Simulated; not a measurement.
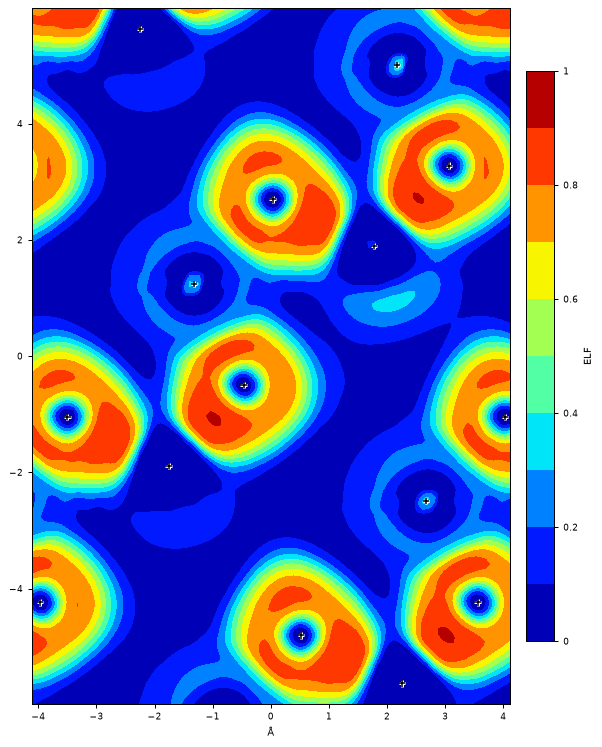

The ELF on a plane through atoms (crosses mark nuclei in the plane).

These are results of DFT PBE, scalar-relativistic, plane waves, PAW, not measurements.

Candidates:
A. Mg15PbS16 (cell charge +1, with a compensating background) (cell with a defect), a = 9.87 Å, b = 9.87 Å, c = 9.87 Å, α = 109.47°, β = 109.47°, γ = 109.47°. Spin-polarised.
B. Al9Ga9N17 (cell with a defect), a = 7.53 Å, b = 7.53 Å, c = 7.53 Å, α = 78.44°, β = 78.44°, γ = 78.44°. Spin-polarised.
C. K7Ta8CoO24 (cell with a defect), a = 8.05 Å, b = 8.05 Å, c = 8.05 Å, α = 90.00°, β = 90.00°, γ = 90.00°. Spin-polarised.

**Which system is this?**

Candidate B: Al9Ga9N17 on the (011̄) plane of the calculation cell, which holds Al, Ga and N. Al–N (1.92 Å): the ELF peaks at about 0.90 between the atoms. Ga–N (1.95 Å): the ELF peaks at about 0.85 in the valence shell of N, 0.7 Å from its nucleus, and is about 0.45 at the midpoint.

Cost: 3 timed runs behind this (PBE relaxation; inputs of 32 to 40 atoms) took 23 to 99 s of wall time each, on 4 threads of Arm Neoverse V1 or Arm Neoverse V2. The hosts were shared with other jobs. The program was a development build.
